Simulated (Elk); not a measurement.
# A series of single points on HgS

System: HgS (Fm-3m, 2 atoms in the cell).
Method: Kohn-Sham DFT of a periodic cell, PBEsol, APW+lo converged, no spin polarisation (Elk 11.2.3 (patched build)).

The 7 runs differ only in the geometry, by an even scaling of the cell at fixed fractional positions. The structure derives from a Materials Project entry.

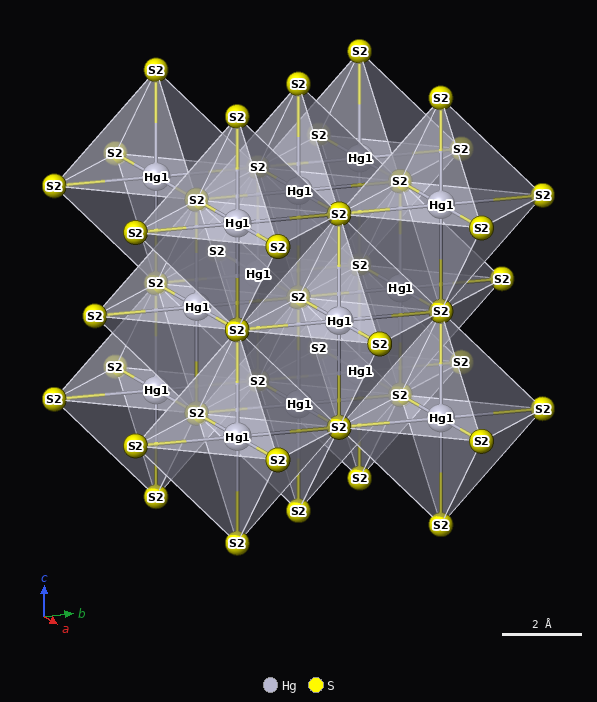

Figure 1. The structure of run 4 (polyhedral view of the cell 4 times as large as that of the calculation, set on its symmetry axes, seen slightly off an axis; polyhedra are completed across the faces of the cell; atoms are numbered from 1 in the order of the input). An atom can appear more than once, as a periodic image.

**The input (elk.in) of run 4**
```
tasks
  0

xctype
  22

rgkmax
  10.0

gmaxvr
  20.0

lmaxapw
  10

lmaxo
  8

nrmtscf
  1.5

nxlo
  2

lorbcnd
  .true.

nempty
  8

epspot
  1e-06

epsengy
  1e-05

maxscl
  120

stype
  3

swidth
  0.001837466

tforce
  .true.

sppath
  './'

avec
  0.00000000000 5.27378152819 5.27378152819
  5.27378152819 0.00000000000 5.27378152819
  5.27378152819 5.27378152819 0.00000000000

atoms
  2
  'Hg.in'
  1
  0.0000000000 0.0000000000 0.0000000000   0.000 0.000 0.000
  'S.in'
  1
  0.5000000000 0.5000000000 0.5000000000   0.000 0.000 0.000

ngridk
  8 8 8
```

**Species file Hg.in of run 4**
```
 'Hg'                                       : spsymb
 'mercury'                                  : spname
  -80.0000                                  : spzn
   365653.2015                              : spmass
  0.223607E-06    2.7700    36.5968    700    : rminsp, rmt, rmaxsp, nrmt
  22                                        : nstsp
   1   0   1   2.00000  T                   : nsp, lsp, ksp, occsp, spcore
   2   0   1   2.00000  T
   2   1   1   2.00000  T
   2   1   2   4.00000  T
   3   0   1   2.00000  T
   3   1   1   2.00000  T
   3   1   2   4.00000  T
   3   2   2   4.00000  T
   3   2   3   6.00000  T
   4   0   1   2.00000  T
   4   1   1   2.00000  T
   4   1   2   4.00000  T
   4   2   2   4.00000  T
   4   2   3   6.00000  T
   4   3   3   6.00000  T
   4   3   4   8.00000  T
   5   0   1   2.00000  T
   5   1   1   2.00000  F
   5   1   2   4.00000  F
   5   2   2   4.00000  F
   5   2   3   6.00000  F
   6   0   1   2.00000  F
   1                                        : apword
    0.1500   0  F                           : apwe0, apwdm, apwve
   0                                        : nlx
   5                                        : nlorb
   0   2                                    : lorbl, lorbord
    0.1500   0  F                           : lorbe0, lorbdm, lorbve
    0.1500   1  F
   1   2                                    : lorbl, lorbord
    0.1500   0  F                           : lorbe0, lorbdm, lorbve
    0.1500   1  F
   2   2                                    : lorbl, lorbord
    0.1500   0  F                           : lorbe0, lorbdm, lorbve
    0.1500   1  F
   1   2                                    : lorbl, lorbord
    0.1500   0  F                           : lorbe0, lorbdm, lorbve
   -2.2710   0  T
   2   2                                    : lorbl, lorbord
    0.1500   0  F                           : lorbe0, lorbdm, lorbve
   -0.3442   0  T
```

**Species file S.in of run 4**
```
 'S'                                        : spsymb
 'sulphur'                                  : spname
  -16.0000                                  : spzn
   58450.91931                              : spmass
  0.500000E-06    2.1700    35.5775    400    : rminsp, rmt, rmaxsp, nrmt
   7                                        : nstsp
   1   0   1   2.00000  T                   : nsp, lsp, ksp, occsp, spcore
   2   0   1   2.00000  T
   2   1   1   2.00000  T
   2   1   2   4.00000  T
   3   0   1   2.00000  F
   3   1   1   2.00000  F
   3   1   2   2.00000  F
   1                                        : apword
    0.1500   0  F                           : apwe0, apwdm, apwve
   0                                        : nlx
  4    : nlorb
   0   2                                    : lorbl, lorbord
    0.1500   0  F                           : lorbe0, lorbdm, lorbve
    0.1500   1  F
   1   2                                    : lorbl, lorbord
    0.1500   0  F                           : lorbe0, lorbdm, lorbve
    0.1500   1  F
   0   2                                    : lorbl, lorbord
    0.1500   0  F                           : lorbe0, lorbdm, lorbve
   -0.6346   0  T
   2   2
    0.3000   0  F
    0.3000   1  F
```

Command:
```bash
OMP_NUM_THREADS=2 elk
```

Lattice vectors (Å) and fractional positions of run 4:
```
   0.000000    2.790765    2.790765
   2.790765    0.000000    2.790765
   2.790765    2.790765    0.000000
Hg  0.000000  0.000000  0.000000
S   0.500000  0.500000  0.500000
```

Run 5 has the same physical settings and fractional positions; its lattice vectors (Å) are:
```
   0.000000    2.809247    2.809247
   2.809247    0.000000    2.809247
   2.809247    2.809247    0.000000
```

**Results, with one run withheld**

| run | volume per atom (Å³) | free energy per atom, from the lowest run given (meV) |
| --- | --- | --- |
| 1 | 20.431 | 0.00 |
| 2 | 20.866 | 4.12 |
| 3 | 21.301 | 12.24 |
| 4 | 21.736 | 23.88 |
| 5 | 22.170 | ? |
| 6 | 22.605 | 55.97 |
| 7 | 23.040 | 75.68 |

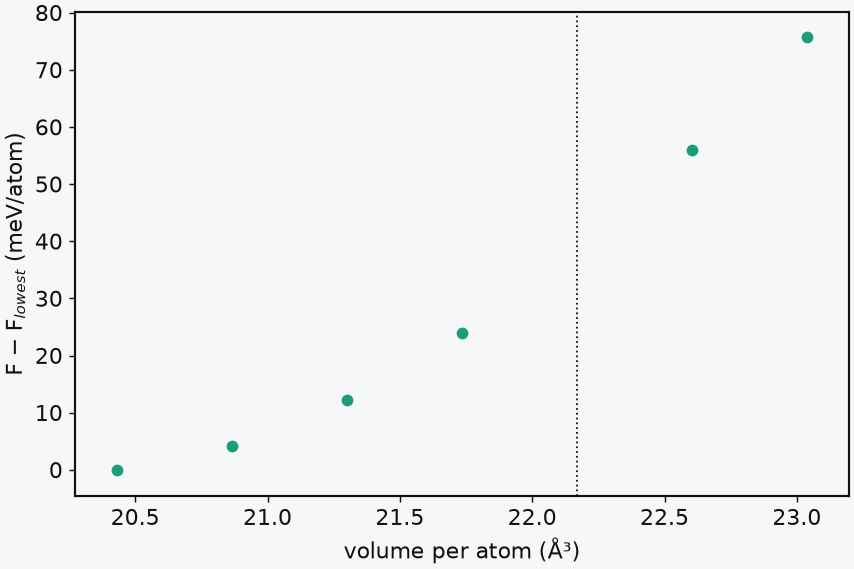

Figure 2. Free energy per atom of the runs given; the dotted line marks run 5.

Estimate the energy of run 5 from the others.

A cubic polynomial in V^(−2/3) (the Birch–Murnaghan form), fitted to the 6 runs given, misses them by at most 0.01 meV per atom. With x = V^(−2/3) − 0.12881 Å⁻², it reads F = 20.779 − 7237.9 x + 6.0152e+05 x² + 2.9737e+06 x³ (meV per atom). At run 5 it gives 38.57 meV per atom, and the run itself gives 38.59. The fit has no minimum inside this range.

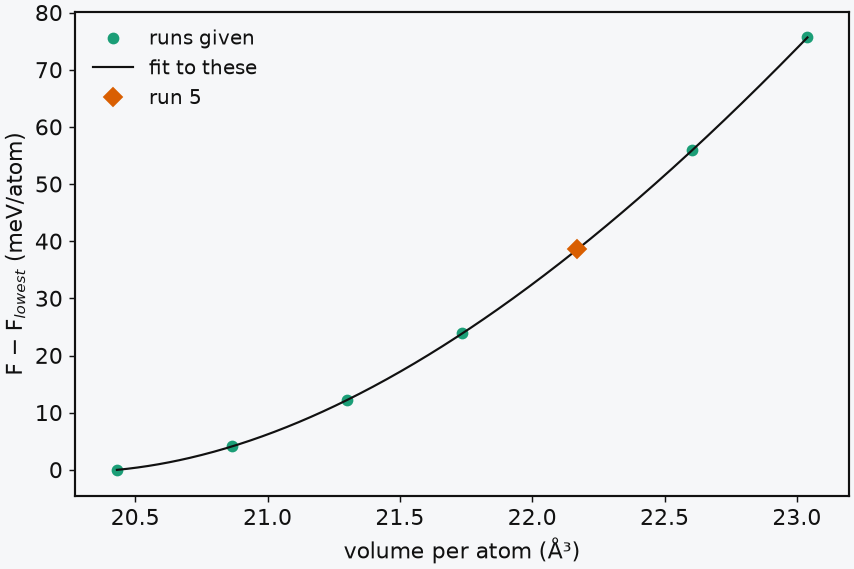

Figure 3. The fit and the withheld run.

**End of the output (run 5)**
```
[...]

Charges :
 core                        :    72.00000000
 valence                     :    24.00000000
 interstitial                :    2.977981803
 muffin-tins (core leakage)
  species : 1 (Hg)
   atom 1                    :    78.74766072     (  0.8282731392E-04)
  species : 2 (S)
   atom 1                    :    14.27435747     (  0.8332290431E-04)
 total in muffin-tins        :    93.02201820
 total calculated charge     :    95.99973717
 total charge                :    96.00000000
 error                       :   0.2628253009E-03

┌──────────────────────────────┐
│ Self-consistent loop stopped │
└──────────────────────────────┘

Wrote STATE.OUT

Warning : forces can be off the total's slope at a low rgkmax or by a GGA

Forces :
 species :    1 (Hg)
  atom :    1
   Hellmann-Feynman          :     0.00000000    0.00000000   -0.00000000
   IBS                       :    -0.00000000   -0.00000000    0.00000000
   total force               :    -0.00000000   -0.00000000   -0.00000000
   total magnitude           :     0.00000000
 species :    2 (S)
  atom :    1
   Hellmann-Feynman          :    -0.00000000   -0.00000000    0.00000000
   IBS                       :     0.00000000    0.00000000    0.00000000
   total force               :     0.00000000    0.00000000    0.00000000
   total magnitude           :     0.00000000
```

Warnings of the run: forces can be off the total's slope: 2 to 8 per cent in diamond at rgkmax 7 and under, 4e-4 Ha/bohr in iron by PBE: check them with a larger rgkmax. Spin–orbit coupling is left out, which matters for Hg.

Run times: 7 timed runs behind this (PBEsol equation of state; inputs of 2 atoms) took 34 to 37 s of wall time each (median 36 s), on 2 threads of Arm Neoverse V2. The hosts were shared with other jobs.
